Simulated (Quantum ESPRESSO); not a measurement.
# Run report: AlNi, relaxation of cell and atoms (part 2 of 2)

Continued. System: AlNi (Pm-3m, 2 atoms in the cell). Method: Kohn-Sham DFT of a periodic cell, PBEsol, GBRV 1.5 PBEsol, spin-polarised (Quantum ESPRESSO 7.5); cutoff 612.26 eV, 5×5×5 k-mesh, fermi-dirac of 0.05 eV, collinear spins. The structure derives from an entry of the Crystallography Open Database.

**Log, continued**
```
     iteration # 20     ecut=    45.00 Ry     beta= 0.30
     Davidson diagonalization with overlap
     ethr =  4.61E-13,  avg # of iterations =  1.0

     total energy              =    -349.84569215 Ry
     estimated scf accuracy    <          6.0E-11 Ry

     total magnetization       =     0.00 Bohr mag/cell
     absolute magnetization    =     0.00 Bohr mag/cell

     iteration # 21     ecut=    45.00 Ry     beta= 0.30
     Davidson diagonalization with overlap
     ethr =  2.84E-13,  avg # of iterations =  1.0

     Magnetic moment per site  (integrated on atomic sphere of radius R)
     atom   1 (R=0.357)  charge= 16.8364  magn=  0.0000
     atom   2 (R=0.357)  charge=  1.2598  magn=  0.0000

     End of self-consistent calculation

 ------ SPIN UP ------------

          k = 0.0000 0.0000 0.0000 (   799 PWs)   bands (ev):

   -89.1502 -49.7017 -49.7017 -49.7017   2.6327  10.6191  10.6191  12.3585
    12.3585  12.3585  19.4469  19.4469  19.4469  22.1531  22.1531  27.6331
    34.9144  34.9144  34.9144  37.3638

          k = 0.0000 0.0000 0.2010 (   803 PWs)   bands (ev):

   -89.1496 -49.7103 -49.7010 -49.7010   3.3738  10.4498  10.7777  12.0788
    12.0788  12.3891  15.6616  20.3859  20.3859  22.1846  25.0568  30.3713
    30.6760  30.6760  32.8486  34.5108

          k = 0.0000 0.0000 0.4020 (   816 PWs)   bands (ev):

   -89.1488 -49.7241 -49.6999 -49.6999   5.5009   8.5423  11.0502  11.6901
    11.6901  12.4390  13.4185  22.2511  22.7685  22.7685  26.3294  26.3294
    27.2457  29.9123  30.4270  35.0869

          k = 0.0000 0.2010 0.2010 (   802 PWs)   bands (ev):

   -89.1491 -49.7097 -49.7094 -49.7004   4.0967  10.6667  10.6754  11.7489
    12.0793  12.1711  15.8020  17.0070  21.2831  23.4629  26.7345  28.1068
    30.9175  31.3638  31.6051  32.9179

          k = 0.0000 0.2010 0.4020 (   816 PWs)   bands (ev):

   -89.1482 -49.7233 -49.7083 -49.6993   6.1490   9.0079  11.1074  11.5326
    11.7491  12.2009  13.5074  18.4696  21.3884  23.5931  25.5398  26.8973
    29.7442  31.3307  32.2785  34.9086

          k = 0.0000 0.4020 0.4020 (   814 PWs)   bands (ev):

   -89.1473 -49.7220 -49.7219 -49.6982   7.7804   9.7827  10.8963  11.4493
    11.8352  11.8645  13.2702  15.9517  17.7571  25.3885  27.2721  28.2871
    29.3733  29.6706  31.8650  33.7773

          k = 0.2010 0.2010 0.2010 (   811 PWs)   bands (ev):

   -89.1485 -49.7090 -49.7087 -49.7087   4.7984  10.7759  10.7759  11.7345
    11.8518  11.8518  16.6174  16.6174  18.2536  25.9736  25.9736  27.4658
    29.1705  29.1705  32.9906  37.6060

          k = 0.2010 0.2010 0.4020 (   807 PWs)   bands (ev):

   -89.1477 -49.7225 -49.7077 -49.7075   6.7568   9.4357  10.9233  11.4902
    11.9040  12.0790  13.7795  18.6373  19.7444  21.8197  22.8152  28.1047
    30.2391  32.0642  33.8168  35.3441

          k = 0.2010 0.4020 0.4020 (   814 PWs)   bands (ev):

   -89.1468 -49.7212 -49.7211 -49.7065   8.2295  10.0785  10.3908  11.3789
    12.3092  12.3517  13.9230  16.1650  18.2057  21.0248  23.8979  24.3755
    28.7841  32.8911  36.4164  36.9525

          k = 0.4020 0.4020 0.4020 (   804 PWs)   bands (ev):

   -89.1460 -49.7199 -49.7198 -49.7198   9.1628   9.9562   9.9562  12.5222
    12.5222  13.2854  15.8736  15.8736  17.7163  19.6492  19.6492  20.8141
    24.3208  38.8286  38.8286  42.9845

 ------ SPIN DOWN ----------

          k = 0.0000 0.0000 0.0000 (   799 PWs)   bands (ev):

   -89.1502 -49.7017 -49.7017 -49.7017   2.6327  10.6191  10.6191  12.3585
    12.3585  12.3585  19.4469  19.4469  19.4469  22.1531  22.1531  27.6331
    34.9144  34.9144  34.9144  37.3638

          k = 0.0000 0.0000 0.2010 (   803 PWs)   bands (ev):

   -89.1496 -49.7103 -49.7010 -49.7010   3.3738  10.4498  10.7777  12.0788
    12.0788  12.3891  15.6616  20.3859  20.3859  22.1846  25.0568  30.3713
    30.6760  30.6760  32.8486  34.5108

          k = 0.0000 0.0000 0.4020 (   816 PWs)   bands (ev):

   -89.1488 -49.7241 -49.6999 -49.6999   5.5009   8.5423  11.0502  11.6901
    11.6901  12.4390  13.4185  22.2511  22.7685  22.7685  26.3294  26.3294
    27.2457  29.9123  30.4270  35.0869

          k = 0.0000 0.2010 0.2010 (   802 PWs)   bands (ev):

   -89.1491 -49.7097 -49.7094 -49.7004   4.0967  10.6667  10.6754  11.7489
    12.0793  12.1711  15.8020  17.0070  21.2831  23.4629  26.7345  28.1068
    30.9175  31.3638  31.6051  32.9179

          k = 0.0000 0.2010 0.4020 (   816 PWs)   bands (ev):

   -89.1482 -49.7233 -49.7083 -49.6993   6.1490   9.0079  11.1074  11.5326
    11.7491  12.2009  13.5074  18.4696  21.3884  23.5931  25.5398  26.8973
    29.7442  31.3307  32.2785  34.9086

          k = 0.0000 0.4020 0.4020 (   814 PWs)   bands (ev):

   -89.1473 -49.7220 -49.7219 -49.6982   7.7804   9.7827  10.8963  11.4493
    11.8352  11.8645  13.2702  15.9517  17.7571  25.3885  27.2721  28.2871
    29.3733  29.6706  31.8650  33.7773

          k = 0.2010 0.2010 0.2010 (   811 PWs)   bands (ev):

   -89.1485 -49.7090 -49.7087 -49.7087   4.7984  10.7759  10.7759  11.7345
    11.8518  11.8518  16.6174  16.6174  18.2536  25.9736  25.9736  27.4658
    29.1705  29.1705  32.9906  37.6060

          k = 0.2010 0.2010 0.4020 (   807 PWs)   bands (ev):

   -89.1477 -49.7225 -49.7077 -49.7075   6.7568   9.4357  10.9233  11.4902
    11.9040  12.0790  13.7795  18.6373  19.7444  21.8197  22.8152  28.1047
    30.2391  32.0642  33.8168  35.3441

          k = 0.2010 0.4020 0.4020 (   814 PWs)   bands (ev):

   -89.1468 -49.7212 -49.7211 -49.7065   8.2295  10.0785  10.3908  11.3789
    12.3092  12.3517  13.9230  16.1650  18.2057  21.0248  23.8979  24.3755
    28.7841  32.8911  36.4164  36.9525

          k = 0.4020 0.4020 0.4020 (   804 PWs)   bands (ev):

   -89.1460 -49.7199 -49.7198 -49.7198   9.1628   9.9562   9.9562  12.5222
    12.5222  13.2854  15.8736  15.8736  17.7163  19.6492  19.6492  20.8141
    24.3208  38.8286  38.8286  42.9845

     the Fermi energy is    13.8281 ev

!    total energy              =    -349.84569215 Ry
     estimated scf accuracy    <          6.2E-14 Ry
     smearing contrib. (-TS)   =      -0.00139401 Ry
     internal energy E=F+TS    =    -349.84429814 Ry

     The total energy is F=E-TS. E is the sum of the following terms:
     one-electron contribution =    -261.63722375 Ry
     hartree contribution      =     141.82313078 Ry
     xc contribution           =     -39.62994893 Ry
     ewald contribution        =    -190.40025623 Ry

     total magnetization       =     0.00 Bohr mag/cell
     absolute magnetization    =     0.00 Bohr mag/cell

     convergence has been achieved in  21 iterations

     Forces acting on atoms (cartesian axes, Ry/au):

     atom    1 type  1   force =     0.00000000    0.00000000    0.00000000
     atom    2 type  2   force =     0.00000000    0.00000000    0.00000000

     Total force =     0.000000     Total SCF correction =     0.000000

     Computing stress (Cartesian axis) and pressure

          total   stress  (Ry/bohr**3)                   (kbar)     P=       -0.37
  -0.00000249   0.00000000   0.00000000           -0.37        0.00        0.00
   0.00000000  -0.00000249   0.00000000            0.00       -0.37        0.00
   0.00000000   0.00000000  -0.00000249            0.00        0.00       -0.37

=------------------------------------------------------------------------------=
   JOB DONE.
=------------------------------------------------------------------------------=
```

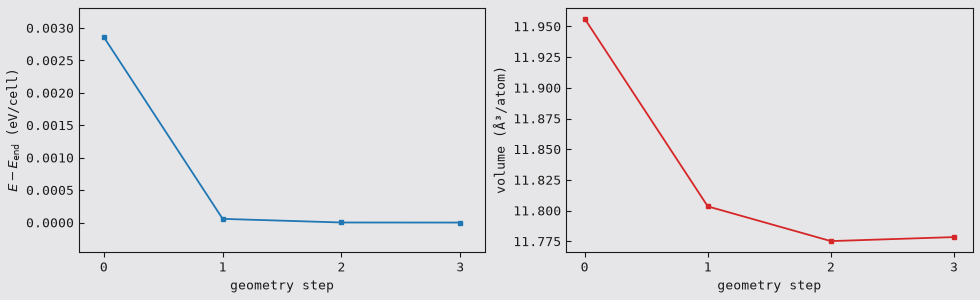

Progress of the relaxation, step by step (steps are counted from 0). After 3 geometry steps the energy has fallen by 2.9 meV per cell of the calculation. All forces vanish by symmetry, so only the cell relaxes. The atoms keep their places relative to the cell (all moves are under 0.005 Å). 

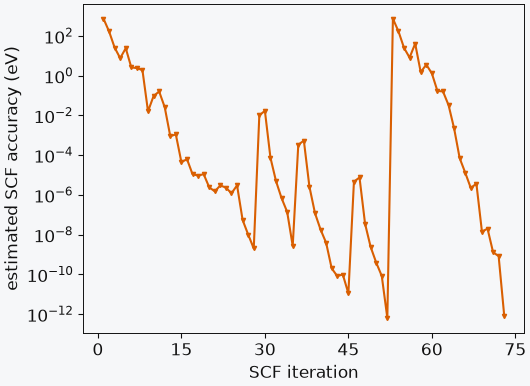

Convergence of the self-consistent field: estimated SCF accuracy against the iteration. The field takes 73 iterations in all.

This output came from the following input.

**Input**
```
&CONTROL
  calculation = 'vc-relax'
  prefix = 'pwscf'
  outdir = './tmp'
  pseudo_dir = './pseudo'
  tprnfor = .true.
  tstress = .true.
  disk_io = 'low'
  nstep = 40
  forc_conv_thr = 0.0004
  etot_conv_thr = 1d-05
/
&SYSTEM
  ibrav = 0
  nat = 2
  ntyp = 2
  ecutwfc = 45
  ecutrho = 360
  nbnd = 20
  occupations = 'smearing'
  smearing = 'fd'
  degauss = 0.00367493
  nspin = 2
  starting_magnetization(1) = 0.0556
  starting_magnetization(2) = 0
/
&ELECTRONS
  conv_thr = 4d-10
  electron_maxstep = 120
  mixing_beta = 0.3
/
&IONS
  ion_dynamics = 'bfgs'
/
&CELL
  cell_dynamics = 'bfgs'
  press = 0
  press_conv_thr = 0.3
/
ATOMIC_SPECIES
Ni    58.6934 ni_pbesol_v1.4.uspp.F.UPF
Al    26.9815 al_pbesol_v1.uspp.F.UPF
CELL_PARAMETERS angstrom
   2.8810000000    0.0000000000    0.0000000000
   0.0000000000    2.8810000000    0.0000000000
   0.0000000000    0.0000000000    2.8810000000
ATOMIC_POSITIONS angstrom
Ni     1.4405000000    1.4405000000    1.4405000000
Al     0.0000000000    0.0000000000    0.0000000000
K_POINTS automatic
5 5 5 0 0 0
```

Launch command:
```bash
OMP_NUM_THREADS=1 mpirun -n 2 pw.x -nk 2 -in pw.in > pw.out
```

**Key numbers**

```json
{"quantity": "outcome", "value": "converged"}
{"quantity": "space group (tolerance 0.01 Å)", "value": "Pm-3m (221)"}
{"quantity": "electrons treated", "value": "21"}
{"quantity": "free energy", "value": "−4759.8931 eV"}
{"quantity": "Fermi energy", "value": "13.828 eV"}
{"quantity": "gap on the k-point mesh", "value": "none (metallic)"}
{"quantity": "net moment of the cell", "value": "0.00 μB"}
{"quantity": "integrated absolute moment", "value": "0.00 μB"}
{"quantity": "pressure", "value": "−0.04 GPa"}
{"quantity": "final volume", "value": "23.56 Å³"}
{"quantity": "largest force (length of the vector) at the end", "value": "under 0.001 eV/Å"}
{"quantity": "final cell", "value": "a = 2.867 Å, b = 2.867 Å, c = 2.867 Å, α = 90.00°, β = 90.00°, γ = 90.00°"}
{"quantity": "hardware", "value": "2 threads of Intel Xeon @ 2.50GHz (Skylake/Cascade Lake), 96 GiB of memory available, shared host"}
{"quantity": "wall time", "value": "33 s (CPU time 64 s)"}
{"quantity": "peak memory", "value": "0.18 GiB"}
```

**Notes**

Points of doubt noted for this run: coarse mesh.
